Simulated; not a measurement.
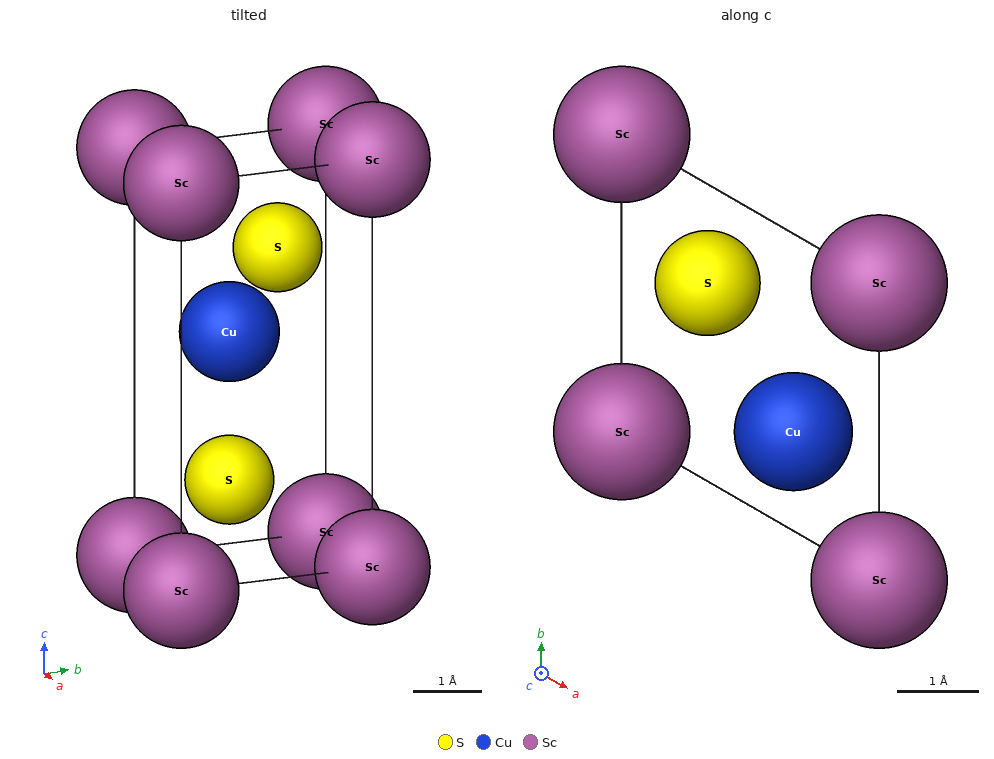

The structure above is drawn in spheres-only style and viewed slightly off an axis and along the c axis. One conventional unit cell is outlined, and atoms on its boundary appear in each equivalent place.

Size of the cell: a = 3.715 Å, b = 3.715 Å, c = 6.068 Å, α = 90.00°, β = 90.00°, γ = 120.00°.

Question: What composition does the cell have?

Answer: ScCuS₂. The cell holds 1 Sc, 1 Cu, 2 S, counting shared atoms by their share.

Question: Determine the space group.

Answer: P3m1 (No. 156), with S on 1c, S on 1b, Cu on 1c and Sc on 1a.

Where the cell comes from: a structure as deposited in the Crystallography Open Database, scaled to 98.5 % of the listed volume. No relaxation was applied. A calculation with the program used it as input.

The run behind this (8 atoms in its input) took 3.2 min of wall time on one thread (processor not recorded). The program was a development build.
